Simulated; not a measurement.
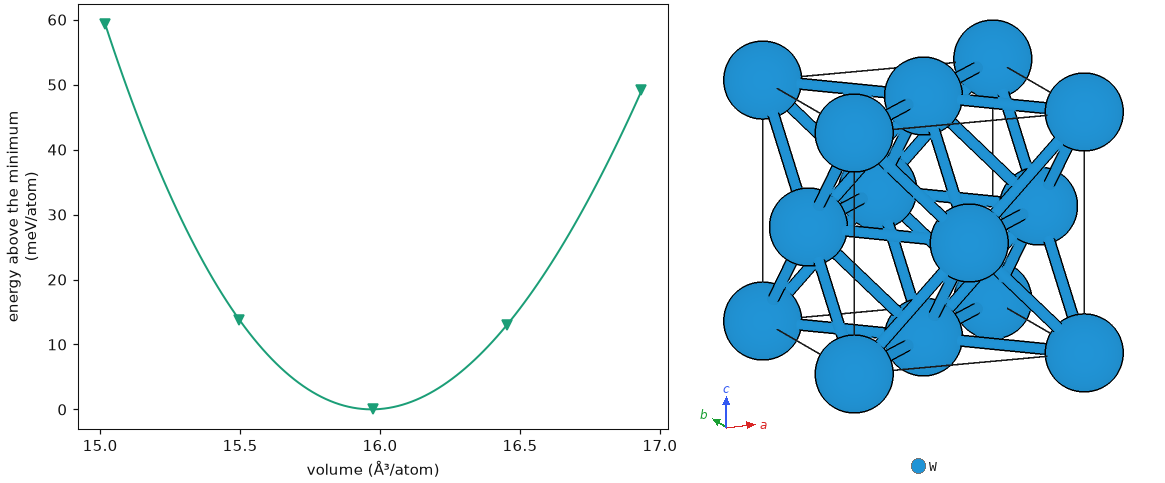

The plot gives the computed energy above the minimum against volume for W, space group Fm-3m (No. 225). The conventional cell is drawn beside the plot.

Starting cell:
```
CELL_PARAMETERS angstrom
0.00000 1.99900 1.99900
1.99900 0.00000 1.99900
1.99900 1.99900 0.00000
ATOMIC_POSITIONS crystal
W 0.00000 0.00000 0.00000
```

Computed with an electronic-structure code: third-order Birch-Murnaghan fit to density functional energies at scaled volumes of the given relaxed cell, shape and atoms relaxed at each volume; energies count from the fitted minimum; plane waves with PAW datasets, Γ-centred k mesh. Level: PBEsol, no spin polarisation.

wave cutoff 420 eV; k mesh 18×18×18; occupations Gaussian; smearing width 0.1 eV.

How stiff is the solid, and where is its volume at rest?

A third-order Birch–Murnaghan fit gives V0 = 15.97 Å³/atom, B0 = 300 GPa and B′ = 4.4.

Is there a gap?

No, the levels on the k mesh show a metal at every point.

The computed values:

```tsv
volume (Å³/atom)	energy above the minimum (meV/atom)
15.017	59.4
15.497	13.8
15.976	0.1
16.455	13.0
16.934	49.1
```

Wall-clock times, where recorded: PBEsol single point (4 runs), 1.4 to 1.7 s each on one thread of Intel Xeon Platinum 8488C (Sapphire Rapids); PBEsol cell relaxation, 9.3 s on one thread of Intel Xeon Platinum 8259CL (Skylake/Cascade Lake). Each time covers all that its run computed. The hosts were shared, so the times are rough. The program was a development build.
